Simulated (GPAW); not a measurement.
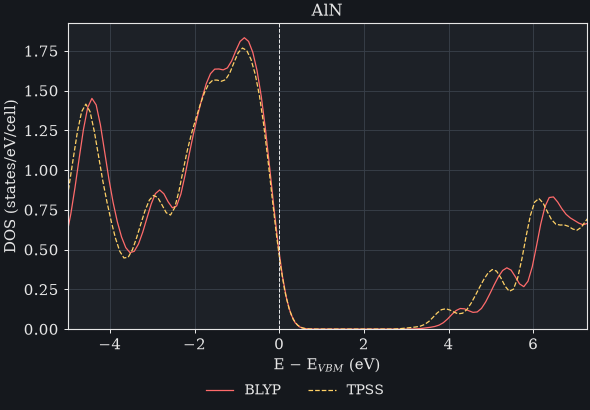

Total densities of states of zincblende AlN, space group F-43m, 2 atoms in the primitive cell (cubic a = 4.368 Å), by two methods on the same cell. The DOS curves are built from the levels of the k mesh with Gaussians 0.55 eV wide, which also blur the band edges; ripples of that width can come from the mesh. Each is counted from its own valence-band top.

Q: What changes from one method to the other?

A: BLYP gives a gap of 3.69 eV and TPSS gives a gap of 3.26 eV.

Settings. BLYP: PAW data sets generated in the run's folder for this functional, no spin polarisation, no spin-orbit coupling, 10×10×10 k mesh, 800 eV cutoff, Fermi-Dirac smearing of 0.05 eV (GPAW 26.7.0). TPSS: GPAW PAW data sets (gpaw-data 1.2.1), no spin polarisation, no spin-orbit coupling, 10×10×10 k mesh, 800 eV cutoff, Fermi-Dirac smearing of 0.05 eV (GPAW).

Gaps are the smallest over all k points computed. The cell is at 8 GPa in BLYP and 4 GPa in TPSS. LDA, GGA and most meta-GGA functionals understate gaps. The usual form of AlN is wurtzite. TPSS: the PAW data sets were made with another functional.

Wall times with 2 atoms in the input: BLYP band structure, 24 s on one thread of AMD EPYC 7B13 (Zen 3); TPSS band structure, 1.9 min on one thread of Arm Neoverse V1. The times give a sense of scale, and aren't a controlled comparison. The hosts were shared, so the times are rough.
